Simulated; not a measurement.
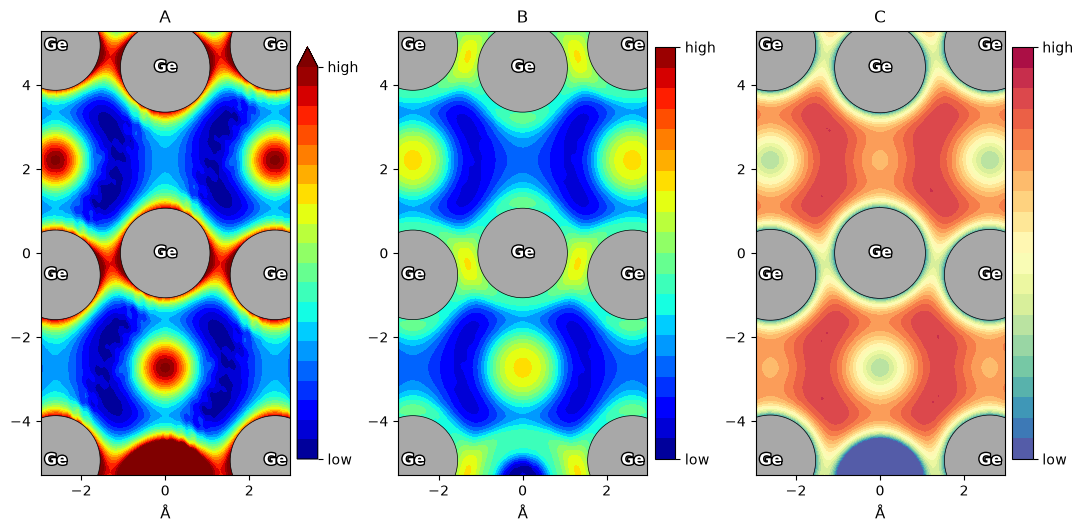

Ge: 3 fields on the (010) plane of the conventional cell, with unlabelled colour scales. Grey discs cover the atomic cores.

Space group Fmmm; a cell that goes back to a database of computed crystals (as listed there, or changed since), not necessarily the ambient phase.

These are results of DFT PBEsol, scalar-relativistic, plane waves, PAW, not measurements.

The panels show electron localisation function, electrostatic potential energy of an electron and valence pseudo-density in some order. Assign them.

Panel A: valence pseudo-density. Panel B: electron localisation function. Panel C: electrostatic potential energy of an electron (low next to the atoms, rising into the space between them). From the grid: Ge–Ge (2.66 Å): the density is about 0.34 e/Å³ at the midpoint; the ELF peaks at about 0.65 between the atoms.

The PBEsol single point behind this (4 atoms in its input) needed 77 s (wall time) on one thread of Intel Xeon Platinum 8259CL (Skylake/Cascade Lake), with a peak memory of 0.95 GiB. The host was shared, and the program was a development build.
